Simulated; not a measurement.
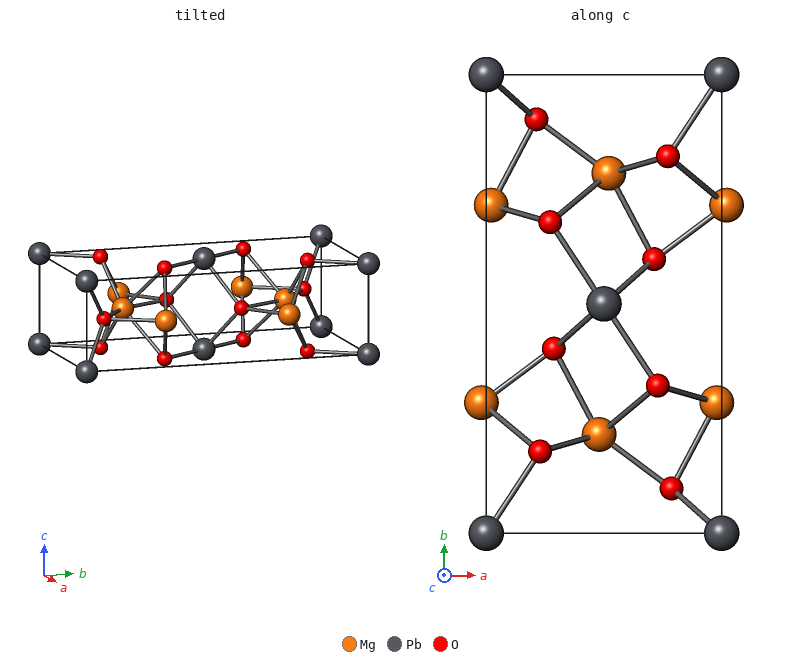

Shown here is a ball-and-stick view of the crystal, taken slightly off an axis and along the c axis. Lines trace the edges of the conventional unit cell.

Mg$_{2}$PbO$_{4}$, space group Pbam (No. 55), a = 5.214 Å, b = 10.158 Å, c = 3.163 Å, α = 90.00°, β = 90.00°, γ = 90.00°. The model was built from a structure listed in the Materials Project. Earlier steps of the study, as a rule a relaxation of our own, may have changed the cell and positions, so they can lie some per cent off the listed ones. A calculation with the program used it as input.

This one geometry was computed with an electronic-structure code (DFT, plane waves, PAW) at five levels of theory: PBE, PBE with spin-orbit coupling, r2SCAN, HSE06 and PBE0. It was relaxed beforehand with r2SCAN.

Question: Which level gives the highest pressure at this volume, and what does that say about its equilibrium volume?

Answer: Highest: PBE (5.5 GPa) and PBE with spin-orbit coupling (5.3 GPa), which points to the largest equilibrium volume. Lowest, with the smallest volume: HSE06 (-1.7 GPa) and PBE0 (-1.8 GPa). Levels within 0.5 GPa of each other can't be told apart.

Question: How does the band gap change with the level of theory?

Answer: PBE: a gap of 1.37 eV, indirect; PBE with spin-orbit coupling: a gap of 1.39 eV, indirect; r2SCAN: a gap of 1.77 eV, indirect; HSE06: a gap of 2.60 eV, indirect; PBE0: a gap of 3.32 eV, indirect.

Question: Collect the results in a table.

Answer:
| level | cutoff (eV) | k-mesh of the run's cell | gap (eV) | pressure (GPa) |
| --- | --- | --- | --- | --- |
| PBE | 420 | 6×4×8 | 1.37 | 5.5 |
| PBE with spin-orbit coupling | 420 | 6×4×8 | 1.39 | 5.3 |
| r2SCAN | 500 | 6×4×8 | 1.77 | 0.0 |
| HSE06 | 420 | 4×2×4 | 2.60 | -1.7 |
| PBE0 | 420 | 4×2×4 | 3.32 | -1.8 |

Gaps are taken on the k-mesh, the band path or extra points of each run.

Cost: 5 timed runs behind this (inputs of 14 atoms) needed 6.3 to 59 s of wall time each (median 16 s), on one NVIDIA H100 GPU, with 2 threads of AMD EPYC 7R13 (Zen 3). Of these: r2SCAN single point, 6.3 s; PBE band structure, 11 s; HSE06 single point, 50 s; PBE0 single point, 59 s. This isn't a like-for-like benchmark. The hosts were shared, so the times are rough. The program was a development build.
